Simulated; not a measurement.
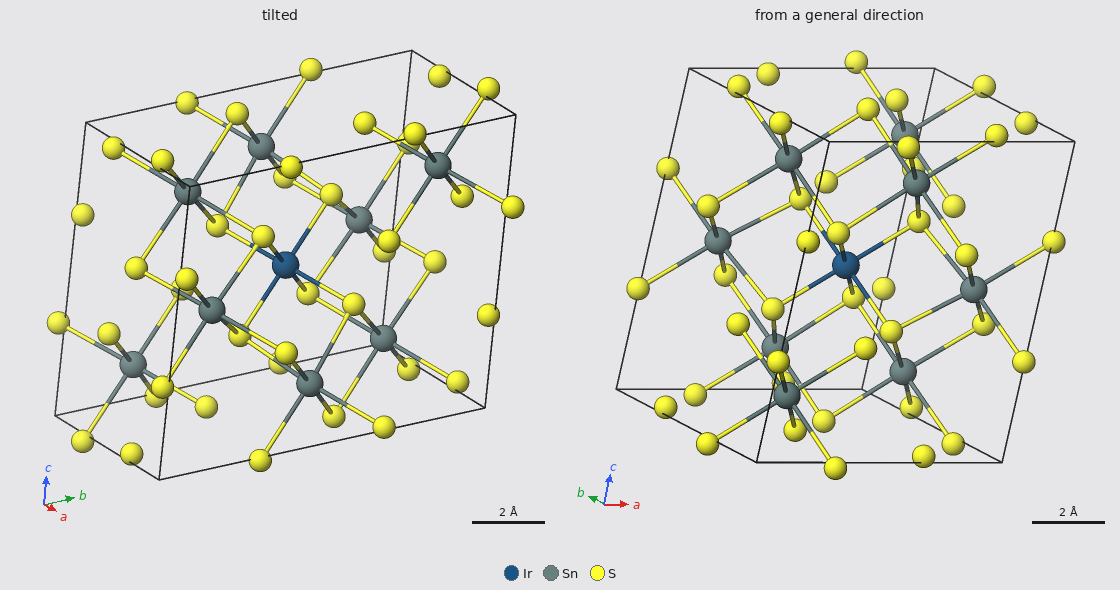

The image is a ball-and-stick drawing of a crystal, viewed slightly off an axis and from a general direction. One supercell is outlined, and atoms on its boundary appear in each equivalent place. The host is SnS₂, in a cell of 27 sites, and the cell carries a charge of -1.

How does this supercell depart from the perfect host?

Answer. Iridium on a tin site (a substitutional impurity). It is bonded to six S in an octahedral arrangement at about 2.4 Å.

The numbers come from an electronic-structure code, DFT PBE, scalar-relativistic, plane waves, PAW, using a basis cut at 420 eV, k-points on a 2×2×2 grid, Gaussian smearing of 0.01 eV, collinear spins.

Does the defect leave unpaired spin?

Answer. No net moment in this solution.

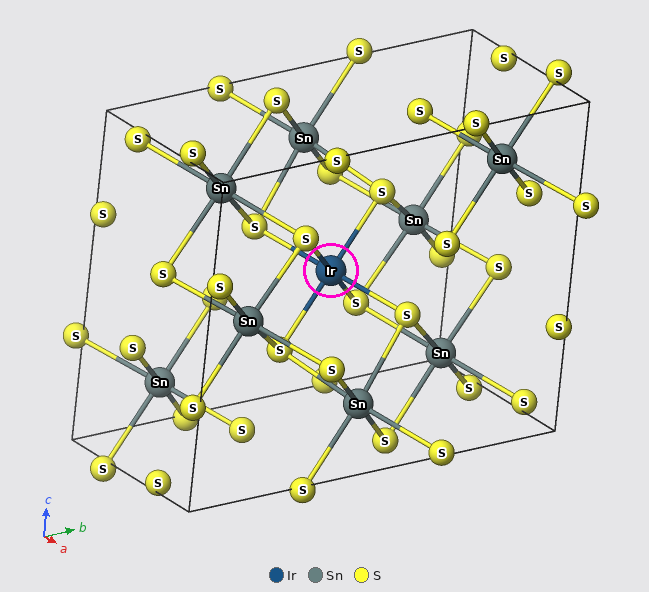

The same cell with a ring at the defect's site.

The atoms were relaxed in the host's cell with DFT PBE, scalar-relativistic, plane waves, PAW.

Run time: the PBE relaxation behind this (27 atoms in its input) needed 49 s of wall time on 4 threads of virtual AMD Turin (Zen 5), with a peak memory of 2.3 GiB. The machine was shared, so the time is rough. The program was a development build.
